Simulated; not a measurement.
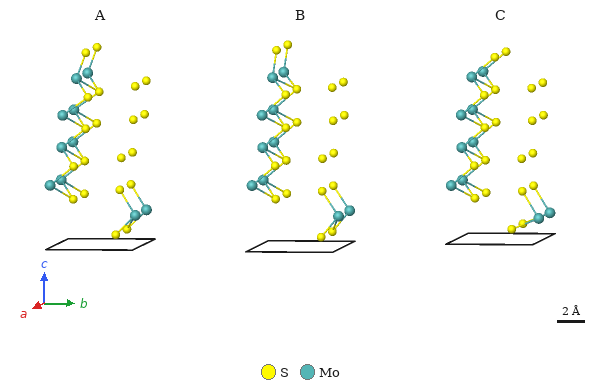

3 geometries from one relaxation of a slab of composition MoS2 (cut from the R3m phase), in shuffled order. A ball-and-stick model of the 2 × 1 repeat of the cell, outlined in the plane, without the vacuum (origin shifted), seen slightly off an axis.

Case: (1 0 1) slab, atoms relaxed. The slab is the (1 0 1) face of MoS2.

Computed with an electronic-structure code, DFT PBEsol, scalar-relativistic, plane waves, PAW. Set-up: plane-wave cutoff 420 eV; k-point mesh 9 × 4 × 1; occupations gaussian; smearing width 0.05 eV; no spin polarisation; dipole correction; atoms relaxed in a fixed cell; force threshold 0.02 eV/Å; at most 60 steps.

Question: Put them in the order of the run, from the start to the converged end.

Answer: C, A, B. They are steps 0, 4, 12, at +1.927 eV per cell of the calculation, +64.3 meV per cell of the calculation relative to the last. An S atom moves most relative to the structure's centre: 1.51 Å at 72° to the normal (+c side). By element the largest moves are S 1.51 Å, Mo 0.17 Å. The cell doesn't change. Some distances before and after: Mo–S 2.392 → 2.115 Å, Mo–S 2.392 → 2.250 Å, Mo–Mo 3.143 → 3.012 Å, Mo–S 2.392 → 2.305 Å. Among the angles between lasting bonds that change: S–Mo–S 82.1° → 109.9°, S–Mo–S 135.4° → 110.1°, S–Mo–S 82.2° → 106.4°. Over 11 accepted moves (12 points after the start) the energy falls by 1.927 eV per cell of the calculation. The largest force component goes from 2.8 to 0.016 eV/Å. The line search rejected the trial step at point 8 of the run, counted from 0. The run took 4 min on 2 threads of AMD EPYC 9R45 96-Core Processor (Zen 5) (shared host), peak memory 1.4 GiB.
